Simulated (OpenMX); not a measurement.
**A series of single points on TiS2**

System: TiS2 (P-3m1, 3 atoms in the cell).
Method: Kohn-Sham DFT of a periodic cell, PBE, OpenMX 2013 PBE set, no spin polarisation (OpenMX 3.8.5).

The 7 runs differ only in the geometry, by an even scaling of the cell at fixed fractional positions. The structure derives from an entry of the Crystallography Open Database.

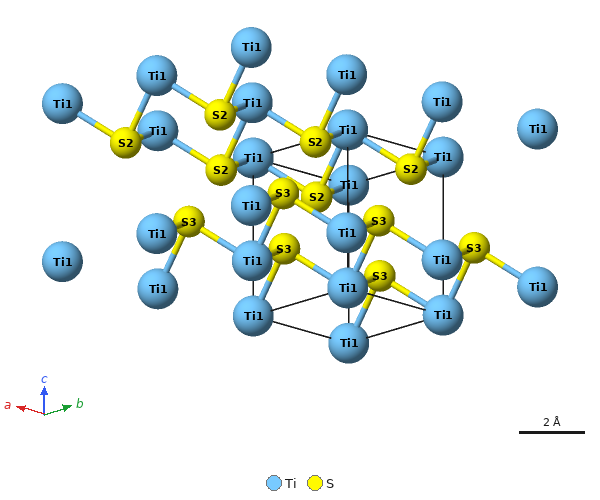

Figure 1. The structure of run 4 (ball-and-stick view of the cell of the calculation, repeated 3 × 2 × 1, seen at an oblique angle; atoms are numbered from 1 in the order of the input). An atom can appear more than once, as a periodic image.

## Input of run 4
```
System.CurrrentDirectory             ./
System.Name                          TiS2
DATA.PATH                            ./DFT_DATA13
level.of.stdout                      1
level.of.fileout                     0
Species.Number                       2
<Definition.of.Atomic.Species
  Ti  Ti7.0-s2p2d1           Ti_PBE13
  S   S7.0-s2p2d1            S_PBE13
Definition.of.Atomic.Species>

Atoms.Number                         3
Atoms.SpeciesAndCoordinates.Unit     FRAC
<Atoms.SpeciesAndCoordinates
    1  Ti    0.0000000000    0.0000000000    0.0000000000   6.000  6.000
    2  S     0.6666666667    0.3333333333    0.7500000000   3.000  3.000
    3  S     0.3333333333    0.6666666667    0.2500000000   3.000  3.000
Atoms.SpeciesAndCoordinates>

Atoms.UnitVectors.Unit               Ang
<Atoms.UnitVectors
     3.4120000000    0.0000000000    0.0000000000
    -1.7060000000    2.9548786777    0.0000000000
     0.0000000000    0.0000000000    5.6950000000
Atoms.UnitVectors>

scf.XcType                           GGA-PBE
scf.SpinPolarization                 off
scf.ElectronicTemperature            580.226
scf.energycutoff                     400.0
scf.maxIter                          100
scf.EigenvalueSolver                 band
scf.Kgrid                            9 9 5
scf.Mixing.Type                      rmm-diisk
scf.Init.Mixing.Weight               0.05
scf.Min.Mixing.Weight                0.001
scf.Max.Mixing.Weight                0.3
scf.Mixing.History                   25
scf.Mixing.StartPulay                8
scf.criterion                        1.0e-8
scf.stress.tensor                    on
MD.Type                              nomd
Band.dispersion                      on
Band.Nkpath                          9
<Band.kpath
   11   0.000000  0.000000  0.000000    0.500000  0.000000  0.000000  G M
    7   0.500000  0.000000  0.000000    0.333333  0.333333  0.000000  M K
   13   0.333333  0.333333  0.000000    0.000000  0.000000  0.000000  K G
    6   0.000000  0.000000  0.000000    0.000000  0.000000  0.500000  G A
   11   0.000000  0.000000  0.500000    0.500000  0.000000  0.500000  A L
    7   0.500000  0.000000  0.500000    0.333333  0.333333  0.500000  L H
   13   0.333333  0.333333  0.500000    0.000000  0.000000  0.500000  H A
    6   0.500000  0.000000  0.500000    0.500000  0.000000  0.000000  L M
    6   0.333333  0.333333  0.000000    0.333333  0.333333  0.500000  K H
Band.kpath>
```

Command:
```bash
openmx TiS2.dat -nt 1 > TiS2.std
```

Run 5 has the same physical settings and fractional positions; its lattice vectors (Å) are:
```
   3.434597    0.000000    0.000000
  -1.717298    2.974448    0.000000
   0.000000    0.000000    5.732716
```

## Results, with one run withheld

```csv
run,volume per atom (Å³),"free energy per atom, from the lowest run given (meV)"
1,17.991,23.95
2,18.374,10.28
3,18.756,2.47
4,19.139,0.00
5,19.522,?
6,19.905,8.96
7,20.287,19.52
```

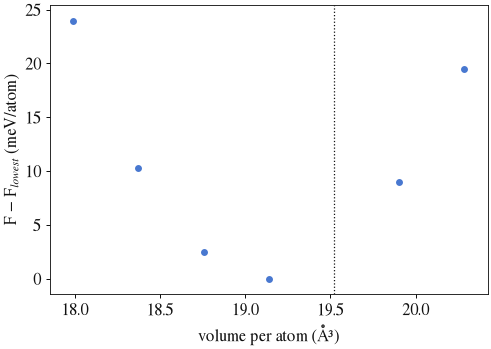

Figure 2. Free energy per atom of the runs given; the dotted line marks run 5.

Estimate the energy of run 5 from the others.

A cubic polynomial in V^(−2/3) (the Birch–Murnaghan form), fitted to the 6 runs given, misses them by at most 0.02 meV per atom. With x = V^(−2/3) − 0.14021 Å⁻², it reads F = 0.13251 + 625.27 x + 6.9075e+05 x² + 94231 x³ (meV per atom). At run 5 it gives 2.30 meV per atom, and the run itself gives 2.29. The fit has its minimum at 19.140 Å³ per atom, where V d²F/dV² gives 100 GPa. Cell shape and fractional positions are held, so this is the stiffness under even scaling; the relaxed bulk modulus wasn't computed and can be far lower in a crystal of layers, chains or molecules like this one.

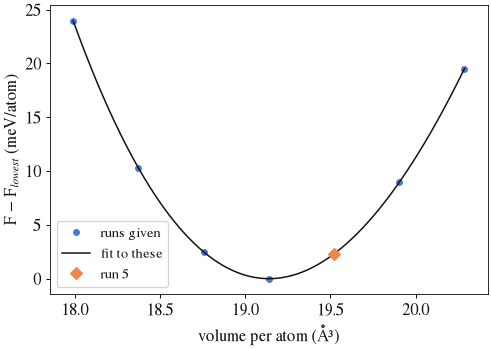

Figure 3. The fit and the withheld run.

## Some lines of the output (run 5)
```
[...]
  Cell_Volume =    395.220155029119 (Bohr^3)
        Total energy (Hartree) at MD = 1
   kloop=0
   kloop=1
   kloop=202
```

Notes: With a small basis of atomic orbitals these values can differ much from converged plane-wave results.

Wall times with 3 atoms in the input: PBE single point (6 runs), 56 to 63 s each; PBE band structure, 66 s. They ran on one thread of Arm Neoverse V2. Each time covers all that its run computed. The hosts were shared with other jobs.
